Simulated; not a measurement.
```cif
data_structure
_symmetry_space_group_name_H-M 'P 1'
_symmetry_Int_Tables_number 1
_cell_length_a 3.8940
_cell_length_b 3.8940
_cell_length_c 6.8180
_cell_angle_alpha 90.000
_cell_angle_beta 90.000
_cell_angle_gamma 90.000
_cell_volume 103.38
loop_
_atom_site_label
_atom_site_type_symbol
_atom_site_fract_x
_atom_site_fract_y
_atom_site_fract_z
_atom_site_occupancy
Ca1 Ca 0.50000 0.00000 0.19620 1
Ca2 Ca 0.00000 0.50000 0.80380 1
Cl1 Cl 0.50000 0.00000 0.64320 1
Cl2 Cl 0.00000 0.50000 0.35680 1
F1 F 0.00000 0.00000 0.00000 1
F2 F 0.50000 0.50000 0.00000 1
```

Space group P4/nmm; the calculation finds a residual pressure of about −2 GPa at this fixed cell.

All numbers below come from DFT PBEsol, scalar-relativistic, plane waves, PAW.

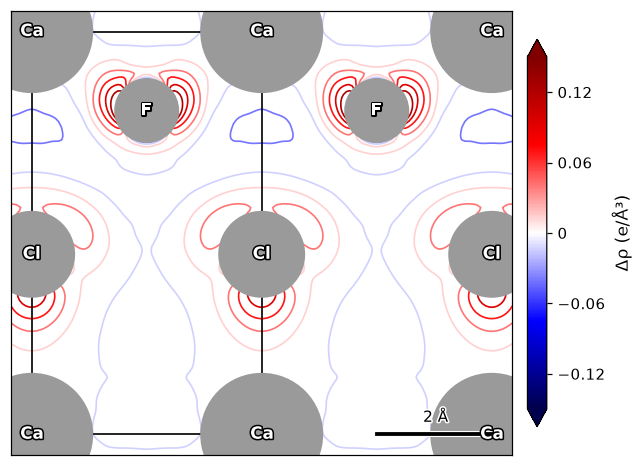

CaClF. Density of the crystal less the densities of its Ca sublattice and of the rest (Cl and F), each computed alone with the atoms in place (the rest with spin, the Ca sublattice without): a map on the (010) plane of the conventional cell, with grey discs over the atomic cores. Cores are masked to 1.0 Å (Ca), 0.7 Å (Cl) and 0.6 Å (F).

In a PAW calculation such maps are meaningful between the atoms, not at the nuclei.

Q: Which way does charge flow, and where does it go?

A: Over the whole cell, outside the masked cores, the largest gain lies at the edge of the masked core of F, and the largest loss, 0.05 e/Å³, lies 1.5 Å from a calcium nucleus and 2.0 Å from a fluorine one. About 0.5 e is rearranged for each Ca atom. By Bader's partition Ca carries +1.62 e, so it gives electrons to the rest.

Q: What is E(crystal) − E(Ca sublattice) − E(rest) for each Ca atom?

A: E(crystal) − E(Ca sublattice) − E(rest) is −11.6 eV for each Ca atom (negative: bound). The references are the frozen sublattices, not the elements, so this isn't a formation energy. A moment in a sublattice run without spin would make it less negative.

Run times: 3 timed runs behind this (inputs of 2 to 6 atoms) took 11 to 24 s of wall time each, on 2 threads of Arm Neoverse N1. Launch command: `dft run input.yaml --threads 2 --pin off --max-ram 4096MiB --backend cpu --events-out ev --progress --plain --runs-dir out`. The hosts were shared, and the program was a development build.
